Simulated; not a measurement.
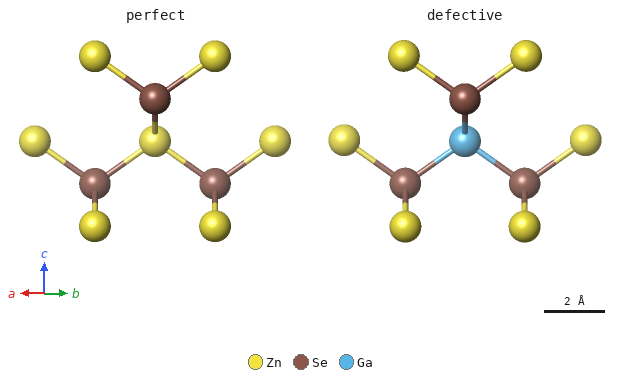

Left: perfect ZnSe. Right: the same region with one point defect, after relaxing the atoms in a supercell of 32 sites. Style: ball-and-stick. Shown: the atoms within 4.6 Å of one point, in a slice 4.2 Å thick across the line of sight, along [110].

All numbers below come from an electronic-structure code, DFT PBE, scalar-relativistic, plane waves, PAW. (plane-wave cutoff 420 eV; k-point mesh 2 × 2 × 2; occupations gaussian; smearing width 0.01 eV; mesh shifted by (0.5, 0.5, 0.5); no spin polarisation) The cell is small and the k-mesh coarse, so the numbers are rough. A uniform background neutralises the charged cell. The axes drawn are those of the host's conventional cell.

> What kind of defect was made?

A zinc atom is replaced by gallium.

The charge state of the cell is +1.

> How does the lattice respond?

In the host the Zn atom has 4 Se at 2.48 Å; the Ga atom ends with 4 Se at 2.47 Å. Of the host's atoms, a zinc atom moves furthest from its site, by 0.04 Å.

Wall time of the runs with 32 atoms in the input, where recorded: PBE single point, 12 s; PBE relaxation, 64 s. They ran on 4 threads of Intel Xeon Platinum 8488C (Sapphire Rapids). This isn't a like-for-like benchmark. The machines were shared, so the times are rough. The program was a development build.
